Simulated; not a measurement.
Consider this structure.

```
CELL_PARAMETERS angstrom
6.86541 0.00000 0.00000
0.00000 6.86541 0.00000
0.00000 0.00000 4.26376
ATOMIC_POSITIONS crystal
Ta 0.60561 0.21706 0.50000
Ta 0.28294 0.10561 0.00000
Ta 0.71706 0.89439 0.00000
Ta 0.39439 0.78294 0.50000
N 0.50000 0.50000 0.50000
N 0.30852 0.09170 0.50000
N 0.40830 0.80852 0.00000
N 0.59170 0.19148 0.00000
N 0.69148 0.90830 0.50000
Ta 0.10561 0.71706 0.00000
Ta 0.78294 0.60561 0.50000
Ta 0.21706 0.39439 0.50000
Ta 0.89439 0.28294 0.00000
N 0.00000 0.00000 0.00000
N 0.80852 0.59170 0.00000
N 0.90830 0.30852 0.50000
N 0.09170 0.69148 0.50000
N 0.19148 0.40830 0.00000
```

**What crystal do these data define?**

The compound is Ta4N5. The symmetry is that of I4/m (No. 87), on a body-centred tetragonal lattice. Atoms per cell: 18 (8 Ta, 10 N). The numbers of neighbours within bonding distance are Ta 10 and N 4 to 5 (mean 4.8). Some metal-metal contacts may not be counted.

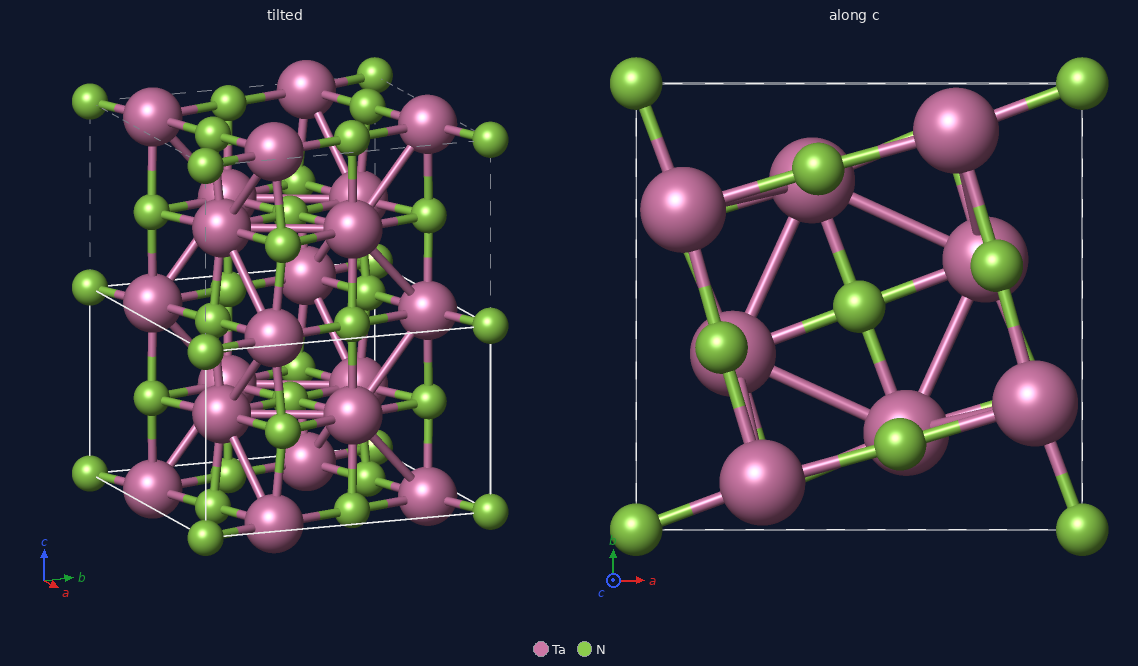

Ball-and-stick drawing of the structure, looking slightly off an axis and along the c axis. The conventional unit cell (solid box) is repeated to 1×1×2 cells. Colours: tantalum pink, nitrogen green.

Its origin is a structure listed in the Materials Project. Earlier steps of the study, as a rule a relaxation of our own, may have changed the cell and positions, so they can lie some per cent off the listed ones. It was the input of a calculation with the program.

Cost: the r2SCAN single point behind this (9 atoms in its input) needed 99 s of wall time on 2 threads of AMD EPYC 9R45 (Zen 5), with a peak memory of 2.2 GiB. Launch command: `dft run input.yaml --threads 2 --pin off --max-ram 5120MiB --backend cpu --events-out ev --progress --plain --runs-dir out`. The host was shared, and the program was a development build.
